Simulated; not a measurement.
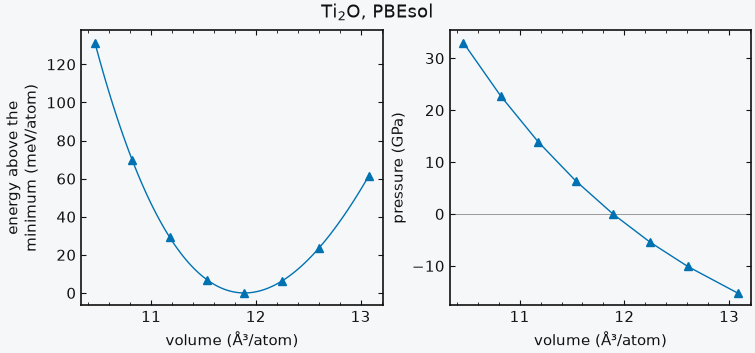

**Figure.** Energy above the minimum and pressure against volume for Ti₂O, space group P-3m1 (No. 164).

A third-order Birch–Murnaghan fit gives V0 = 11.89 Å³/atom, B0 = 196 GPa and B′ = 4.3. The energy above the minimum is 131.3 meV/atom at volume 10.464 Å³/atom and 61.6 meV/atom at 13.080 Å³/atom; the lowest computed point is at volume 11.891 Å³/atom (0.0 meV/atom), in a single well. The pressure falls from 32.97 GPa at volume 10.464 Å³/atom to −15.22 GPa at 13.080 Å³/atom, and changes sign near 11.89 Å³/atom. The solid is metallic at every point.

Computed with an electronic-structure code: third-order Birch-Murnaghan fit to density functional energies at scaled volumes of the given relaxed cell, shape and atoms relaxed at each volume (as far as symmetry leaves them free); energies count from the fitted minimum; plane waves with PAW datasets, Γ-centred k mesh. Level: PBEsol, no spin polarisation.

wave cutoff 420 eV; k mesh 18×18×10; occupations Gaussian; smearing width 0.1 eV.

Cell as given: a = 2.953 Å, b = 2.953 Å, c = 4.724 Å, α = 90.00°, β = 90.00°, γ = 120.00°; 3 atoms.

Caveats: no spin polarisation, a magnetic state may lie lower.

Wall times with 3 atoms in the input, where recorded: PBEsol fixed-volume relaxation (7 runs), 32 to 42 s each on one thread of AMD EPYC 7R13 (Zen 3); PBEsol cell relaxation, 80 s on one thread of Arm Neoverse V2. The times give a sense of scale, and aren't a controlled comparison. The hosts were shared, and the program was a development build.
